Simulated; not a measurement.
Consider Zn17Se32 (cell charge +1, with a compensating background) (cell with a defect).

Zn17Se32 (cell charge +1, with a compensating background) (cell with a defect), 49 atoms, a = 11.02 Å, b = 11.02 Å, c = 11.02 Å, α = 109.47°, β = 109.47°, γ = 109.47°.

Spin-polarised.

Computed with DFT PBE, scalar-relativistic, plane waves, PAW.

### Predict the valence pseudo-density and electron localisation function between the atoms.

Se–Se (2.39 Å): ρ at the midpoint is about 0.62 e/Å³; the ELF peaks at about 0.70 between the atoms.
Zn–Se (2.68 Å): the density is about 0.32 e/Å³ at the midpoint, with its minimum of 0.28 e/Å³ about 1.2 Å from Zn; the ELF is about 0.55 at the midpoint and 0.15 at its lowest between the atoms.

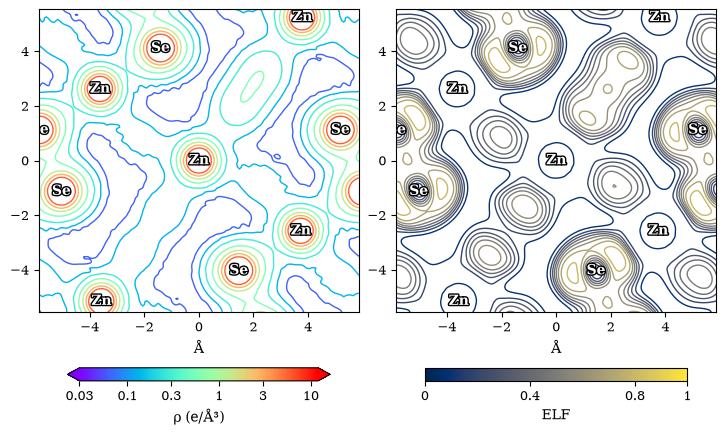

Computed valence pseudo-density and electron localisation function on the (010) plane of the calculation cell, in this order. Atoms just off the plane (Se, 0.9 Å away) can leave unmarked features too.

Core electrons are frozen (PAW), and the valence fields are smoothed inside the atomic spheres.

The PBE relaxation behind this (49 atoms in its input) needed 6.2 min of wall time on 4 threads of Intel Xeon Platinum 8375C (Ice Lake), with a peak memory of 8 GiB. The host was shared with other jobs. The program was a development build.
